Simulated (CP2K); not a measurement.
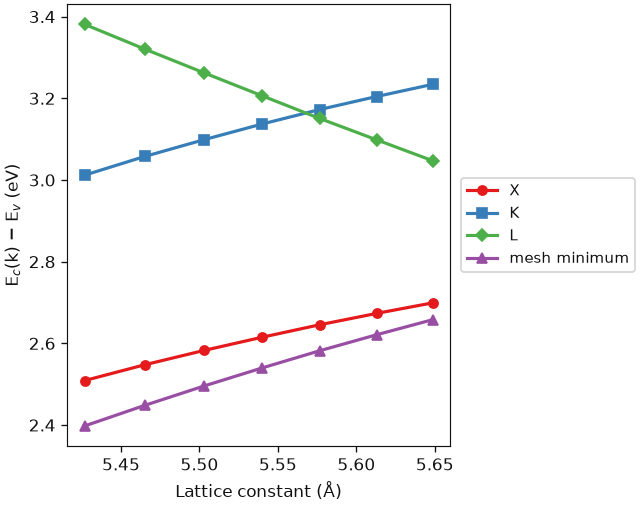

Lowest conduction level at each named k point, counted from the valence-band top at Γ, and the lowest one over the whole k mesh (the mesh minimum, which lies off these points).

System: zincblende BeTe, space group F-43m, 2 atoms in the primitive cell. The cell is scaled uniformly. CP2K 2026.2; PBE, POTENTIAL_UZH Te GTH-PBE-q6, Be GTH-PBE-q4; TZVP-MOLOPT-PBE-GTH basis, no spin polarisation, no spin-orbit coupling, 8×8×8 k mesh, Fermi-Dirac smearing of 0.05 eV.

Q: How does each level move from a = 5.427 Å to a = 5.649 Å?

A: X rises by 0.19 eV, K rises by 0.22 eV, L falls by 0.33 eV and the mesh minimum rises by 0.26 eV.

Q: What are the deformation potentials dE/d ln V?

A: Straight lines against ln V have slopes of +1.6 eV at X, +1.8 eV at K, −2.8 eV at L and +2.2 eV at the mesh minimum.

The values:
```csv
cell,X (eV),K (eV),L (eV),mesh minimum (eV)
a = 5.427 Å,2.51,3.01,3.38,2.40
a = 5.465 Å,2.55,3.06,3.32,2.45
a = 5.503 Å,2.58,3.10,3.26,2.50
a = 5.540 Å,2.62,3.14,3.21,2.54
a = 5.577 Å,2.65,3.17,3.15,2.58
a = 5.613 Å,2.67,3.20,3.10,2.62
a = 5.649 Å,2.70,3.23,3.05,2.66
```

The basis of atomic orbitals isn't converged, which shifts gaps and empty levels. Spin-orbit coupling is left out, which matters for Te. LDA, GGA and most meta-GGA functionals understate gaps. Γ is left out: the lowest level there has a kink along the series, as when two levels cross.

Timing: 7 timed runs behind this (PBE single point; inputs of 2 atoms) took 24 to 32 s of wall time each (median 26 s), on one thread of Intel Xeon Platinum 8259CL (Skylake/Cascade Lake). Launch command of the longest: `OMP_NUM_THREADS=1 cp2k.psmp -i bete_scf.inp -o bete_scf.out`. The hosts were shared, so the times are rough.
